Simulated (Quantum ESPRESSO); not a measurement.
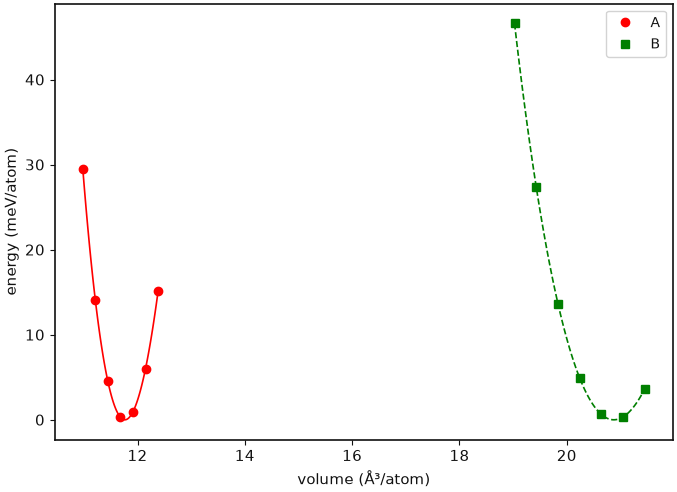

The figure compares two calculations of the energy against volume, each curve from its own zero. The first is for GaP, space group F-43m (No. 216).

The cell holds 2 atoms.

How it was computed, with Quantum ESPRESSO 7.5: plane-wave DFT, no spin polarisation; energies at scaled volumes of the given cell, shape and fractions fixed, counted from the fit's minimum, third-order Birch-Murnaghan fit. Level: PBE.

| setting | value |
| --- | --- |
| k mesh | 8×8×8 |
| occupations | Fermi–Dirac |
| smearing width | 0.05 eV |
| potentials | SSSP 1.3 efficiency PBE |
| wave cutoff | 952.4 eV |
| density cutoff | 7619 eV |

In the second, Ga is replaced by B on all its sites, which gives BP in the same structure. The second calculation uses wave cutoff 748.313 eV and k mesh 10×10×10.

**Which of A and B is the second calculation, and what did the change do?**

A. The equilibrium volume falls from 20.88 to 11.77 Å³/atom (−44 %) and the bulk modulus rises from 76.8 to 161.8 GPa (+111 %).

V0 and the bulk modulus come from third-order Birch–Murnaghan fits.

Timing: of two timed runs behind this (PBE equation of state; inputs of 2 atoms), the shorter took 72 s of wall time and the longer 4.1 min, on one thread of AMD EPYC 9R14 (Zen 4) or Intel Xeon Platinum 8488C (Sapphire Rapids). Launch command: `OMP_NUM_THREADS=1 pw.x -in pw.in > pw.out`. The hosts were shared with other jobs, which can slow a run.
